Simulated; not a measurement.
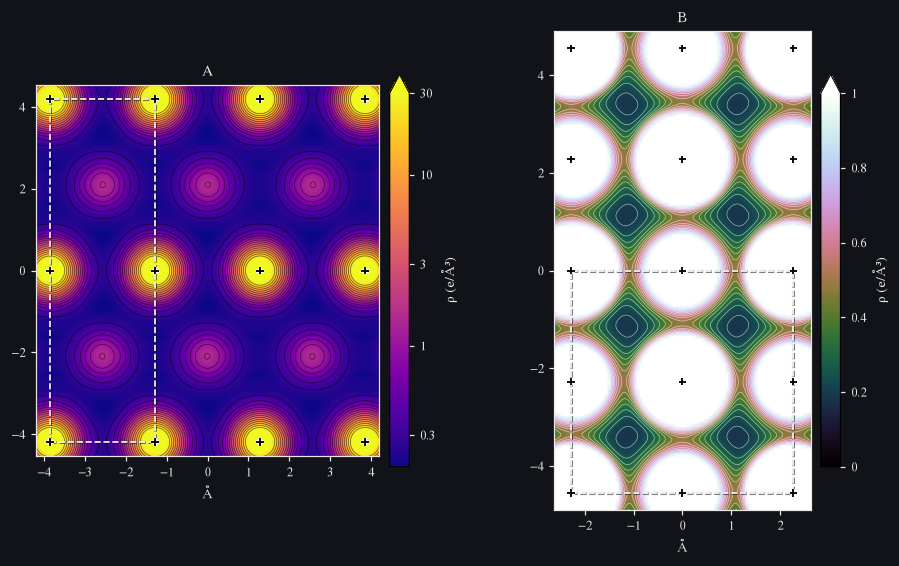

The valence charge density (pseudo) of 2 systems, each on a plane through atoms (crosses mark nuclei in the plane).

Level of theory: DFT LDA, scalar-relativistic, plane waves, PAW.

System 1: Cu, the (100) plane of the conventional cell. Space group P6₃/mmc; a cell that goes back to a database of computed crystals (as listed there, or changed since), not necessarily the ambient phase; computed pressure about −14 GPa in this cell; computed without spin polarisation.

System 2: HfN, the (010) plane of the conventional cell. Space group Fm-3m; computed pressure about −14 GPa in this cell; computed without spin polarisation.

```
CELL_PARAMETERS angstrom
4.54779 0.00000 0.00000
0.00000 4.54779 0.00000
0.00000 0.00000 4.54779
ATOMIC_POSITIONS crystal
Hf 0.00000 0.00000 0.00000
Hf 0.50000 0.50000 0.00000
Hf 0.50000 0.00000 0.50000
Hf 0.00000 0.50000 0.50000
N 0.50000 0.00000 0.00000
N 0.00000 0.50000 0.00000
N 0.00000 0.00000 0.50000
N 0.50000 0.50000 0.50000
```

**Which map belongs to which system?**

Panel A is system 1, Cu: the plane holds Cu. Cu–Cu (2.57 Å): the density is about 0.26 e/Å³ at the midpoint. Panel B is system 2, HfN: the plane holds Hf and N. Hf–N (2.27 Å): the density is about 0.5 e/Å³ at the midpoint.

Run times: of two timed runs behind this (LDA single point; inputs of 2 to 4 atoms), the shorter needed 19 s of wall time and the longer 81 s, on one thread of Arm Neoverse V1 or Arm Neoverse V2. Launch command: `dft run input.yaml --threads 1 --pin off --max-ram 2560MiB --backend cpu --events-out ev --progress --plain --runs-dir out`. The hosts were shared with other jobs. The program was a development build.
